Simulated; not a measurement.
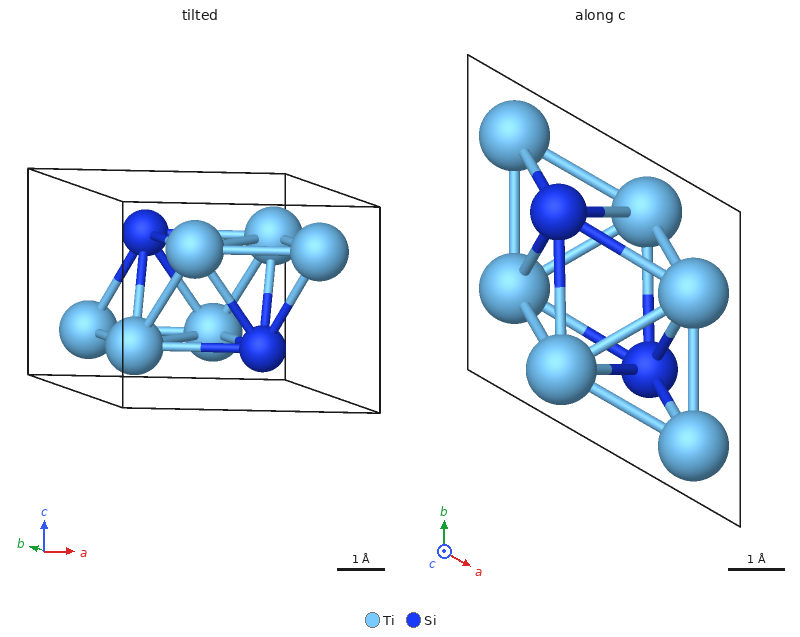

We look at a ball-and-stick model of the crystal slightly off an axis and along the c axis. Thin lines show the conventional unit cell, with boundary atoms drawn in all their periodic places. Cell: a = 5.63 Å, b = 5.63 Å, c = 4.50 Å, α = 90.00°, β = 90.00°, γ = 120.00°.

Origin of the cell: a structure listed in the Materials Project. Earlier steps of the study, as a rule a relaxation of our own, may have changed the cell and positions, so they can lie some per cent off the listed ones. It went into a calculation with the program.

Caption:

The stoichiometry is Ti$_{3}$Si. The symmetry is that of P6_3/mmc (No. 194), on a primitive hexagonal lattice. One cell contains 6 Ti, 2 Si, 8 atoms in all. The numbers of neighbours within bonding distance are Ti 12 and Si 12.

Computational set-up: DFT r2SCAN, scalar-relativistic, plane waves, PAW, 500 eV cutoff, a 6×6×8 mesh of k-points, Gaussian smearing of 0.1 eV, no spin polarisation.

Metal or not?

No gap: in this calculation bands cross the Fermi level.

How charged are the atoms, by the Bader scheme?

Ti +0.68 e; Si -2.04 e.

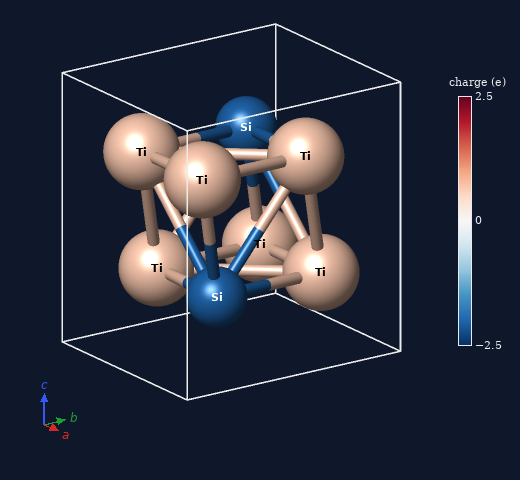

The atoms coloured by those charges. The run's cell of 8 atoms is drawn.

Has the structure come to rest?

Yes. All forces vanish to within 0.01 eV/Å. The pressure is 0.0 GPa, close to zero.

Timing: the r2SCAN single point behind this (8 atoms in its input) took 74 s of wall time on 2 threads of AMD EPYC 7R43 (Zen 3), with a peak memory of 1.1 GiB. Launch command: `dft run input.yaml --threads 2 --pin off --max-ram 5120MiB --backend cpu --events-out ev --progress --plain --runs-dir out`. The host was shared, so the time is rough. The program was a development build.
